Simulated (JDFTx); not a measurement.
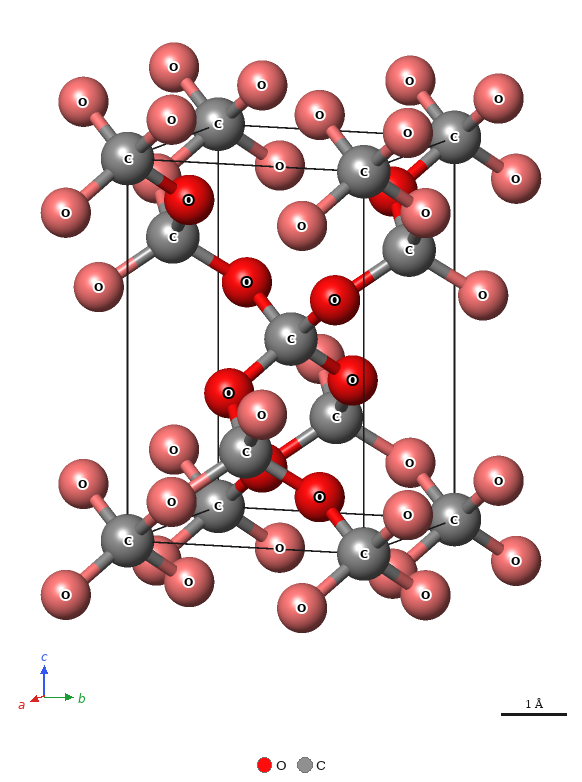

The input geometry (ball-and-stick view of the cell 2 times as large as that of the calculation, set on its symmetry axes, seen slightly off an axis; neighbours outside the cell are drawn fainter). An atom can appear more than once, as a periodic image. Near neighbours in the periodic cell (some may lie outside the picture): O has 2 C at 1.40 Å; C has 4 O at 1.40 Å.

Geometry relaxation, with input and output: CO2 (part 1 of 4)

System: CO2 (I-42d, 6 atoms in the cell).
Method: Kohn-Sham DFT of a periodic cell, LDA, PseudoDojo-SR-LDA-0.4.1-standard, no spin polarisation (JDFTx 1.7.0 (patched build)).

The structure derives from a Materials Project entry.

### The input
```
lattice \
   -3.7316932009     3.7316932009     3.7316932009 \
    3.7316932009    -3.7316932009     3.7316932009 \
    5.6957441437     5.6957441437    -5.6957441437
coords-type Lattice
ion O      0.8750000000     0.9597980000     0.5847980000 1
ion O      0.3750000000     0.2902020000     0.4152020000 1
ion O      0.0402020000     0.6250000000     0.9152020000 1
ion O      0.7097980000     0.1250000000     0.0847980000 1
ion C      0.0000000000     0.0000000000     0.0000000000 1
ion C      0.7500000000     0.2500000000     0.5000000000 1

ion-species pseudo/O.upf
ion-species pseudo/C.upf
elec-cutoff 42 336
elec-ex-corr lda-PW
kpoint-folding 7 7 7
elec-smearing Fermi 0.0018374661
elec-n-bands 23
electronic-SCF nIterations 100 energyDiffThreshold 1e-09
electronic-minimize nIterations 30 energyDiffThreshold 1e-7
forces-output-coords Cartesian
lattice-minimize nIterations 40 energyDiffThreshold 1e-6

dump-name run.$VAR
dump End Ecomponents EigStats BandEigs Kpoints Forces Stress
```

Run as:
```bash
jdftx -c 2 -i CO2.in -o CO2.out
```

### Log
```
*************** JDFTx 1.7.0 (patched build) ***************

Input parsed successfully to the following command list (including defaults):
[... the input with its defaults ...]

---------- Setting up symmetries ----------

Non-trivial transmission matrix:
[   1   0   0  ]
[   0   1   0  ]
[   1   1   1  ]
with reduced lattice vectors:
[      0.000000      7.463386      3.731693  ]
[      7.463386      0.000000      3.731693  ]
[      0.000000      0.000000     -5.695744  ]

Found 16 point-group symmetries of the bravais lattice
Found 8 space-group symmetries with basis
Applied RMS atom displacement 6.72598e-17 bohrs to make symmetries exact.

---------- Initializing the Grid ----------
R =
[     -3.73169      3.73169      3.73169  ]
[      3.73169     -3.73169      3.73169  ]
[      5.69574      5.69574     -5.69574  ]
unit cell volume = 317.265
G =
[ 1.32588e-17   0.841868   0.551568  ]
[   0.841868 1.32588e-17   0.551568  ]
[   0.841868   0.841868 4.83956e-18  ]
Minimum fftbox size, Smin = [  68  68  68  ]
Chosen fftbox size, S = [  70  70  70  ]

---------- Initializing tighter grid for wavefunction operations ----------
R =
[     -3.73169      3.73169      3.73169  ]
[      3.73169     -3.73169      3.73169  ]
[      5.69574      5.69574     -5.69574  ]
unit cell volume = 317.265
G =
[ 1.32588e-17   0.841868   0.551568  ]
[   0.841868 1.32588e-17   0.551568  ]
[   0.841868   0.841868 4.83956e-18  ]
Minimum fftbox size, Smin = [  48  48  48  ]
Chosen fftbox size, S = [  48  48  48  ]

---------- Exchange Correlation functional ----------
Initalized Slater LDA exchange.
Initalized Perdew-Wang LDA correlation.

---------- Setting up pseudopotentials ----------
Width of ionic core gaussian charges (only for fluid interactions / plotting) set to 0

Reading pseudopotential file 'pseudo/O.upf':
  'O' pseudopotential, 'SLA  PW   NOGX NOGC' functional
  Generated using ONCVPSP code by D. R. Hamann
  6 valence electrons, 2 orbitals, 5 projectors, 926 radial grid points, with lMax = 2
    2S    l: 0   occupation:  2.0   eigenvalue: -0.872925
    2P    l: 1   occupation:  4.0   eigenvalue: -0.338004
  Core radius for overlap checks: 1.39 bohrs.

Reading pseudopotential file 'pseudo/C.upf':
  'C' pseudopotential, 'SLA  PW   NOGX NOGC' functional
  Generated using ONCVPSP code by D. R. Hamann
  4 valence electrons, 2 orbitals, 4 projectors, 1001 radial grid points, with lMax = 1
    2S    l: 0   occupation:  2.0   eigenvalue: -0.501235
    2P    l: 1   occupation:  2.0   eigenvalue: -0.199029
  Core radius for overlap checks: 1.21 bohrs.

Initialized 2 species with 6 total atoms.

Folded 1 k-points by 7x7x7 to 343 k-points.

---------- Setting up k-points, bands, fillings ----------
Adding inversion symmetry to k-mesh for non-inversion-symmetric unit cell.
Reduced to 40 k-points under symmetry.
Computing the number of bands and number of electrons
Calculating initial fillings.
nElectrons:  32.000000   nBands: 23   nStates: 40

----- Setting up reduced wavefunction bases (one per k-point) -----
average nbasis = 4124.948 , ideal nbasis = 4124.680

---------- Setting up ewald sum ----------
Optimum gaussian width for ewald sums = 2.003618 bohr.
Real space sum over 1331 unit cells with max indices [  5  5  5  ]
Reciprocal space sum over 3375 terms with max indices [  7  7  7  ]

---------- Allocating electronic variables ----------
Initializing wave functions:  linear combination of atomic orbitals
O pseudo-atom occupations:   s ( 2 )  p ( 4 )
C pseudo-atom occupations:   s ( 2 )  p ( 2 )
	FillingsUpdate:  mu: +0.300000000  nElectrons: 32.000000
LCAOMinimize: Iter:   0  F: -74.8447452027811977  |grad|_K:  5.717e-03  alpha:  1.000e+00
	FillingsUpdate:  mu: +0.237228503  nElectrons: 32.000000
LCAOMinimize: Iter:   1  F: -75.0452846689130553  |grad|_K:  7.462e-04  alpha:  4.220e-01  linmin: -3.404e-01  cgtest:  6.576e-01
LCAOMinimize: Encountered beta<0, resetting CG.
[... 10 lines of inner loops ...]
LCAOMinimize: Iter:   6  F: -75.0502165633265435  |grad|_K:  4.625e-08  alpha:  4.822e-01  linmin:  1.409e-03  cgtest: -2.072e-02
	FillingsUpdate:  mu: +0.230192237  nElectrons: 32.000000
LCAOMinimize: Iter:   7  F: -75.0502165633504745  |grad|_K:  4.426e-09  alpha:  9.302e-01  linmin:  1.520e-01  cgtest: -4.285e-01
LCAOMinimize: Converged (|Delta F|<1.000000e-06 for 2 iters).

--------- Lattice Minimization ---------

-------- Electronic minimization -----------
Will mix electronic density at each iteration.
	FillingsUpdate:  mu: +0.230192237  nElectrons: 32.000000
	FillingsUpdate:  mu: +0.218118801  nElectrons: 32.000000
SCF: Cycle:  0   F: -75.460162054267599   dF: -4.099e-01   |Residual|: 3.372e-01   |deigs|: 3.010e-02
	FillingsUpdate:  mu: +0.205817514  nElectrons: 32.000000
SCF: Cycle:  1   F: -75.541013745568904   dF: -8.085e-02   |Residual|: 1.481e-01   |deigs|: 2.477e-02
	FillingsUpdate:  mu: +0.216295090  nElectrons: 32.000000
SCF: Cycle:  2   F: -75.549363002050242   dF: -8.349e-03   |Residual|: 4.796e-02   |deigs|: 1.607e-02
	FillingsUpdate:  mu: +0.220125257  nElectrons: 32.000000
SCF: Cycle:  3   F: -75.550334010180151   dF: -9.710e-04   |Residual|: 1.313e-02   |deigs|: 6.682e-03
	FillingsUpdate:  mu: +0.220218806  nElectrons: 32.000000
SCF: Cycle:  4   F: -75.550369732023881   dF: -3.572e-05   |Residual|: 1.999e-03   |deigs|: 4.480e-04
	FillingsUpdate:  mu: +0.220410153  nElectrons: 32.000000
SCF: Cycle:  5   F: -75.550374072629992   dF: -4.341e-06   |Residual|: 6.356e-04   |deigs|: 1.966e-04
	FillingsUpdate:  mu: +0.220409079  nElectrons: 32.000000
SCF: Cycle:  6   F: -75.550375313148947   dF: -1.241e-06   |Residual|: 1.592e-04   |deigs|: 9.961e-05
	FillingsUpdate:  mu: +0.220409352  nElectrons: 32.000000
SCF: Cycle:  7   F: -75.550375910065142   dF: -5.969e-07   |Residual|: 1.127e-04   |deigs|: 1.193e-04
	FillingsUpdate:  mu: +0.220415810  nElectrons: 32.000000
SCF: Cycle:  8   F: -75.550376126201726   dF: -2.161e-07   |Residual|: 8.239e-05   |deigs|: 9.302e-05
	FillingsUpdate:  mu: +0.220419495  nElectrons: 32.000000
SCF: Cycle:  9   F: -75.550376248836969   dF: -1.226e-07   |Residual|: 5.239e-05   |deigs|: 1.112e-04
	FillingsUpdate:  mu: +0.220419928  nElectrons: 32.000000
SCF: Cycle: 10   F: -75.550376286899862   dF: -3.806e-08   |Residual|: 4.501e-05   |deigs|: 1.028e-04
	FillingsUpdate:  mu: +0.220419646  nElectrons: 32.000000
SCF: Cycle: 11   F: -75.550376308598203   dF: -2.170e-08   |Residual|: 7.222e-06   |deigs|: 9.224e-05
	FillingsUpdate:  mu: +0.220419781  nElectrons: 32.000000
SCF: Cycle: 12   F: -75.550376315881053   dF: -7.283e-09   |Residual|: 1.219e-05   |deigs|: 5.707e-05
	FillingsUpdate:  mu: +0.220420319  nElectrons: 32.000000
SCF: Cycle: 13   F: -75.550376319699211   dF: -3.818e-09   |Residual|: 7.662e-06   |deigs|: 6.840e-05
	FillingsUpdate:  mu: +0.220420383  nElectrons: 32.000000
SCF: Cycle: 14   F: -75.550376321799945   dF: -2.101e-09   |Residual|: 1.304e-06   |deigs|: 8.459e-05
	FillingsUpdate:  mu: +0.220420315  nElectrons: 32.000000
SCF: Cycle: 15   F: -75.550376322599547   dF: -7.996e-10   |Residual|: 7.732e-07   |deigs|: 5.976e-05
	FillingsUpdate:  mu: +0.220420349  nElectrons: 32.000000
SCF: Cycle: 16   F: -75.550376323050713   dF: -4.512e-10   |Residual|: 1.176e-06   |deigs|: 7.585e-05
SCF: Converged (|Delta E|<1.000000e-09 for 2 iters).

Setting wave functions to eigenvectors of Hamiltonian
# Lattice vectors:
R =
[     -3.73169      3.73169      3.73169  ]
[      3.73169     -3.73169      3.73169  ]
[      5.69574      5.69574     -5.69574  ]
unit cell volume = 317.265

# Strain tensor in Cartesian coordinates:
[            0            0            0  ]
[            0            0            0  ]
[            0            0            0  ]

# Stress tensor in Cartesian coordinates [Eh/a0^3]:
[  0.000449421            0            0  ]
[            0  0.000449421            0  ]
[            0            0   0.00047756  ]

# Ionic positions in lattice coordinates:
ion O   0.875000000000000   0.959798000000000   0.584798000000000 1
ion O   0.375000000000000   0.290202000000000   0.415202000000000 1
ion O   0.040202000000000   0.625000000000000   0.915202000000000 1
ion O   0.709798000000000   0.125000000000000   0.084798000000000 1
ion C   0.000000000000000   0.000000000000000  -0.000000000000000 1
ion C   0.750000000000000   0.250000000000000   0.500000000000000 1

# Forces in Cartesian coordinates:
force O   0.009856447362086   0.000000000000000   0.000000000000000 1
force O  -0.009856447362087  -0.000000000000000  -0.000000000000000 1
force O   0.000000000000000  -0.009856447362086   0.000000000000000 1
force O   0.000000000000000   0.009856447362087   0.000000000000000 1
force C  -0.000000000000000  -0.000000000000000  -0.000000000000000 1
force C  -0.000000000000000  -0.000000000000000  -0.000000000000000 1

# Energy components:
   Eewald =      -54.8487178957417356
       EH =       21.1479025873280833
     Eloc =      -64.7970909257172423
      Enl =      -11.3874711518192075
      Exc =      -20.7026276148174482
 Exc_core =        2.4411789422002994
       KE =       52.5964497355165577
-------------------------------------
     Etot =      -75.5503763230506991
       TS =        0.0000000000000151
-------------------------------------
        F =      -75.5503763230507133

LatticeMinimize: Iter:   0  F: -75.550376323050713  |grad|_K:  4.191e-02

#--- Lowdin population analysis ---
# oxidation-state O -0.297 -0.297 -0.297 -0.297
# oxidation-state C +0.760 +0.760

-------- Electronic minimization -----------
Will mix electronic density at each iteration.
	FillingsUpdate:  mu: +0.220420349  nElectrons: 32.000000
	FillingsUpdate:  mu: +0.225070569  nElectrons: 32.000000
SCF: Cycle:  0   F: -75.551864081093797   dF: -2.094e-04   |Residual|: 3.754e-03   |deigs|: 3.290e-04
	FillingsUpdate:  mu: +0.225041015  nElectrons: 32.000000
SCF: Cycle:  1   F: -75.551868771374302   dF: -4.690e-06   |Residual|: 1.797e-03   |deigs|: 2.637e-04
	FillingsUpdate:  mu: +0.224885437  nElectrons: 32.000000
SCF: Cycle:  2   F: -75.551869759910048   dF: -9.885e-07   |Residual|: 2.413e-04   |deigs|: 1.899e-04
	FillingsUpdate:  mu: +0.224867595  nElectrons: 32.000000
SCF: Cycle:  3   F: -75.551869888755547   dF: -1.288e-07   |Residual|: 1.124e-04   |deigs|: 4.492e-05
	FillingsUpdate:  mu: +0.224867146  nElectrons: 32.000000
SCF: Cycle:  4   F: -75.551869933943422   dF: -4.519e-08   |Residual|: 3.508e-05   |deigs|: 3.389e-05
	FillingsUpdate:  mu: +0.224869942  nElectrons: 32.000000
SCF: Cycle:  5   F: -75.551869951996451   dF: -1.805e-08   |Residual|: 1.039e-05   |deigs|: 3.006e-05
	FillingsUpdate:  mu: +0.224870919  nElectrons: 32.000000
SCF: Cycle:  6   F: -75.551869959988707   dF: -7.992e-09   |Residual|: 8.000e-06   |deigs|: 2.682e-05
	FillingsUpdate:  mu: +0.224871686  nElectrons: 32.000000
SCF: Cycle:  7   F: -75.551869963814298   dF: -3.826e-09   |Residual|: 4.640e-06   |deigs|: 2.870e-05
	FillingsUpdate:  mu: +0.224871224  nElectrons: 32.000000
SCF: Cycle:  8   F: -75.551869965547027   dF: -1.733e-09   |Residual|: 5.307e-06   |deigs|: 2.488e-05
	FillingsUpdate:  mu: +0.224871352  nElectrons: 32.000000
SCF: Cycle:  9   F: -75.551869966413506   dF: -8.665e-10   |Residual|: 4.585e-06   |deigs|: 2.248e-05
	FillingsUpdate:  mu: +0.224871276  nElectrons: 32.000000
SCF: Cycle: 10   F: -75.551869966806763   dF: -3.933e-10   |Residual|: 7.490e-06   |deigs|: 2.121e-05
SCF: Converged (|Delta E|<1.000000e-09 for 2 iters).

Setting wave functions to eigenvectors of Hamiltonian
# Lattice vectors:
R =
[     -3.72025      3.72025      3.72025  ]
[      3.72025     -3.72025      3.72025  ]
[      5.67719      5.67719     -5.67719  ]
unit cell volume = 314.296

# Strain tensor in Cartesian coordinates:
[  -0.00306521            0            0  ]
[            0  -0.00306521            0  ]
[            0            0  -0.00325713  ]

# Stress tensor in Cartesian coordinates [Eh/a0^3]:
[  0.000329228            0            0  ]
[            0  0.000329228            0  ]
[            0            0  0.000381885  ]

# Ionic positions in lattice coordinates:
ion O   0.875000000000000   0.961118640099742   0.586118640099742 1
ion O   0.375000000000000   0.288881359900258   0.413881359900258 1
ion O   0.038881359900258   0.625000000000000   0.913881359900258 1
ion O   0.711118640099742   0.125000000000000   0.086118640099742 1
ion C   0.000000000000000   0.000000000000000  -0.000000000000000 1
ion C   0.750000000000000   0.250000000000000   0.500000000000000 1

# Forces in Cartesian coordinates:
force O   0.005080694375273  -0.000000000000000  -0.000000000000000 1
force O  -0.005080694375274   0.000000000000000   0.000000000000000 1
force O  -0.000000000000001  -0.005080694375274  -0.000000000000000 1
force O  -0.000000000000000   0.005080694375274  -0.000000000000000 1
force C   0.000000000000000   0.000000000000000   0.000000000000000 1
force C  -0.000000000000000  -0.000000000000000  -0.000000000000000 1

# Energy components:
   Eewald =      -54.8811778943993502
       EH =       21.2008349815757846
     Eloc =      -64.8743236117857975
      Enl =      -11.4404704202262302
      Exc =      -20.7345673534928672
 Exc_core =        2.4411789809523556
       KE =       52.7366553505693858
-------------------------------------
     Etot =      -75.5518699668067484
       TS =        0.0000000000000156
-------------------------------------
        F =      -75.5518699668067626

LatticeMinimize: Iter:   1  F: -75.551869966806763  |grad|_K:  2.955e-02  alpha:  1.000e+00  linmin: -3.163e-01

#--- Lowdin population analysis ---
# oxidation-state O -0.297 -0.297 -0.297 -0.297
# oxidation-state C +0.762 +0.762

-------- Electronic minimization -----------
Will mix electronic density at each iteration.
	FillingsUpdate:  mu: +0.224871276  nElectrons: 32.000000
	FillingsUpdate:  mu: +0.234125259  nElectrons: 32.000000
SCF: Cycle:  0   F: -75.553352930934722   dF: -3.568e-04   |Residual|: 5.969e-03   |deigs|: 1.797e-04
	FillingsUpdate:  mu: +0.234248957  nElectrons: 32.000000
SCF: Cycle:  1   F: -75.553372564592465   dF: -1.963e-05   |Residual|: 2.575e-03   |deigs|: 4.000e-04
	FillingsUpdate:  mu: +0.234058189  nElectrons: 32.000000
SCF: Cycle:  2   F: -75.553375370443362   dF: -2.806e-06   |Residual|: 6.229e-04   |deigs|: 2.818e-04
	FillingsUpdate:  mu: +0.233994246  nElectrons: 32.000000
SCF: Cycle:  3   F: -75.553375753493910   dF: -3.831e-07   |Residual|: 1.740e-04   |deigs|: 8.098e-05
	FillingsUpdate:  mu: +0.233994880  nElectrons: 32.000000
SCF: Cycle:  4   F: -75.553375855256078   dF: -1.018e-07   |Residual|: 5.433e-05   |deigs|: 1.831e-05
	FillingsUpdate:  mu: +0.233995340  nElectrons: 32.000000
SCF: Cycle:  5   F: -75.553375895007306   dF: -3.975e-08   |Residual|: 2.237e-05   |deigs|: 2.847e-05
	FillingsUpdate:  mu: +0.233997534  nElectrons: 32.000000
SCF: Cycle:  6   F: -75.553375910730253   dF: -1.572e-08   |Residual|: 8.827e-06   |deigs|: 1.836e-05
	FillingsUpdate:  mu: +0.233997581  nElectrons: 32.000000
SCF: Cycle:  7   F: -75.553375918330303   dF: -7.600e-09   |Residual|: 6.367e-06   |deigs|: 1.816e-05
	FillingsUpdate:  mu: +0.233998085  nElectrons: 32.000000
SCF: Cycle:  8   F: -75.553375921782518   dF: -3.452e-09   |Residual|: 2.402e-06   |deigs|: 1.607e-05
	FillingsUpdate:  mu: +0.233998024  nElectrons: 32.000000
SCF: Cycle:  9   F: -75.553375923315841   dF: -1.533e-09   |Residual|: 3.376e-06   |deigs|: 1.539e-05
	FillingsUpdate:  mu: +0.233998024  nElectrons: 32.000000
SCF: Cycle: 10   F: -75.553375923997990   dF: -6.821e-10   |Residual|: 5.006e-06   |deigs|: 2.353e-05
	FillingsUpdate:  mu: +0.233998068  nElectrons: 32.000000
SCF: Cycle: 11   F: -75.553375924318644   dF: -3.207e-10   |Residual|: 5.664e-06   |deigs|: 1.529e-05
SCF: Converged (|Delta E|<1.000000e-09 for 2 iters).

Setting wave functions to eigenvectors of Hamiltonian
# Lattice vectors:
R =
[     -3.69881      3.69881      3.69881  ]
[      3.69881     -3.69881      3.69881  ]
[      5.63723      5.63723     -5.63723  ]
unit cell volume = 308.497

# Strain tensor in Cartesian coordinates:
[  -0.00881092            0            0  ]
[            0  -0.00881092            0  ]
[            0            0   -0.0102726  ]

# Stress tensor in Cartesian coordinates [Eh/a0^3]:
[  0.000118345            0            0  ]
[            0  0.000118345            0  ]
[            0            0  0.000196274  ]
```

The LDA cell relaxation behind this (6 atoms in its input) took 25 min on 2 threads of Arm Neoverse V1. The host was shared with other jobs, which can slow a run.
